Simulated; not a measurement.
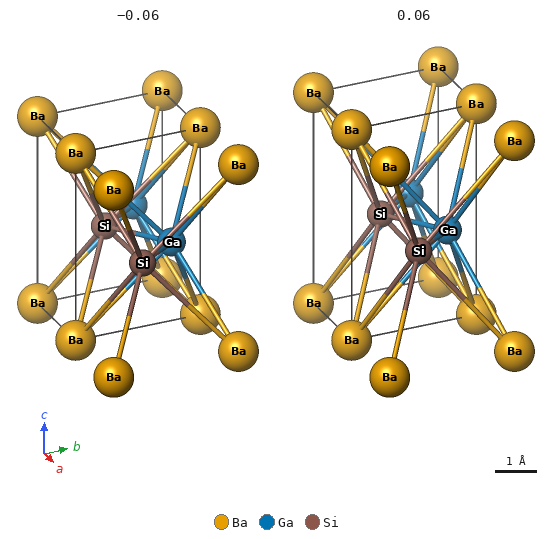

A crystal of BaGaSi (set up in P-6m2), under strain along c alone (the other axes held, atoms fixed by symmetry), with energies (extrapolated to zero smearing) counted from the relaxed crystal, which is the row at zero. The picture shows the first and the last member. Style: ball-and-stick. Shown: the cell of the calculation, repeated 2 × 1 × 1 with one cell outlined, slightly off an axis.

Computed with an electronic-structure code: DFT PBEsol, scalar-relativistic, plane waves, PAW. Set-up: plane-wave cutoff 420 eV; k-point mesh 12 × 12 × 8; occupations gaussian; smearing width 0.1 eV; no spin polarisation.

| strain | energy (meV/atom) | a (Å) | c (Å) |
| --- | --- | --- | --- |
| −0.06 | 27.89 | 4.212 | 4.741 |
| −0.04 | 12.10 | 4.212 | 4.841 |
| −0.02 | 2.96 | 4.212 | 4.942 |
| 0.0 | 0.00 | 4.212 | 5.043 |
| 0.02 | 2.76 | 4.212 | 5.144 |
| 0.04 | ? | ? | ? |
| 0.06 | 23.17 | 4.212 | 5.346 |

Estimate the missing row from the others, and compare with the calculation.

A parabola through three neighbouring rows (0.0, 0.02, 0.06) gives, with Lagrange weights, (−0.3333)(0.00) + (1.0000)(2.76) + (0.3333)(23.17) = 10.48 meV/atom. The calculation gives 10.70 meV/atom (a = 4.212 Å, c = 5.245 Å). The estimate is 0.22 meV/atom too low. From the first member to the last: Ba–Si 3.396 → 3.614 Å, Ba–Ga 3.396 → 3.614 Å.

The whole series:

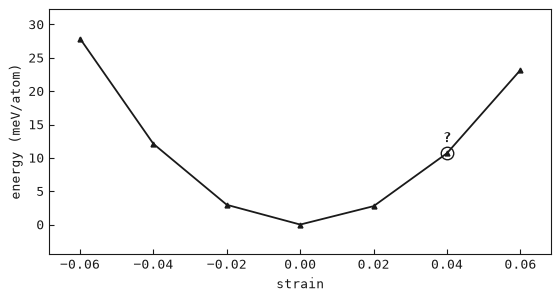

Run times: 7 of the runs behind this (PBEsol single point; inputs of 3 atoms) took 14 to 16 s of wall time each (median 15 s), on one thread (processor not recorded). The program was a development build.
